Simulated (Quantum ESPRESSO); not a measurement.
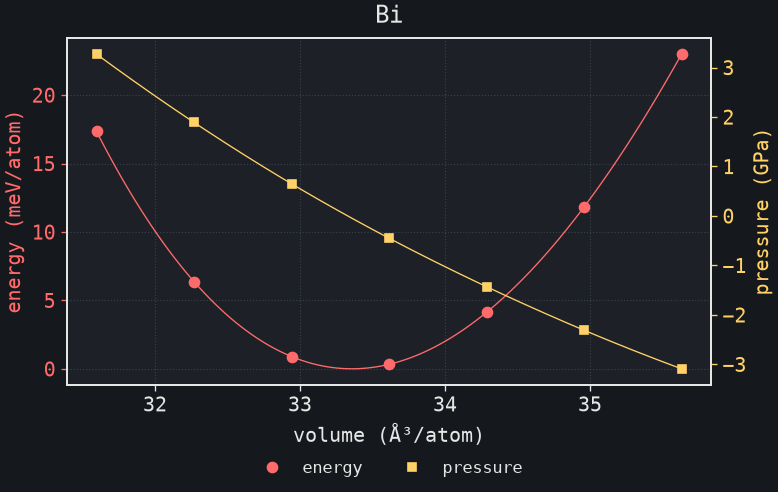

Figure. Energy and pressure against volume for Bi, space group P2/m (No. 10).

A third-order Birch–Murnaghan fit gives V0 = 33.36 Å³/atom, B0 = 53.9 GPa and B′ = 4.7. The energy is 17.35 meV/atom at volume 31.60 Å³/atom and 22.98 meV/atom at 35.63 Å³/atom; the lowest computed point is at volume 33.61 Å³/atom (0.33 meV/atom), in a single well. The pressure falls from 3.27 GPa at volume 31.60 Å³/atom to −3.09 GPa at 35.63 Å³/atom, and changes sign near 33.34 Å³/atom.

Computed with Quantum ESPRESSO 7.5: plane-wave DFT, no spin polarisation; energies at scaled volumes of the given cell, shape and fractions fixed, counted from the fit's minimum, third-order Birch-Murnaghan fit. Level: PBEsol.

```
       setting                                value
        k mesh                                8×8×4
   occupations                          Fermi–Dirac
smearing width                              0.05 eV
    potentials  PseudoDojo 0.4.1 SR PBEsol standard
   wave cutoff                               898 eV
density cutoff                              3592 eV
```

Structure:
```xyz
2
Lattice="3.2384 0.0000 0.0000 0.0000 3.2216 0.0000 -0.0805 0.0000 6.4439" Properties=species:S:1:pos:R:3 pbc="T T T"
Bi    1.7022    0.0000    4.8302
Bi    1.4558    0.0000    1.6137
```

Keep in mind: spin-orbit coupling left out, heavy elements; the atomic fractions, and in a volume scan the shape, are frozen while scaling, which makes layered, chain and framework solids too stiff.

Run time: the PBEsol equation of state behind this (2 atoms in its input) took 2.6 min (wall time) on 2 MPI ranks of Intel Xeon 6975P-C (Granite Rapids). Launch command: `OMP_NUM_THREADS=1 mpirun -n 2 pw.x -nk 2 -in pw.in > pw.out`. The host was shared with other jobs.
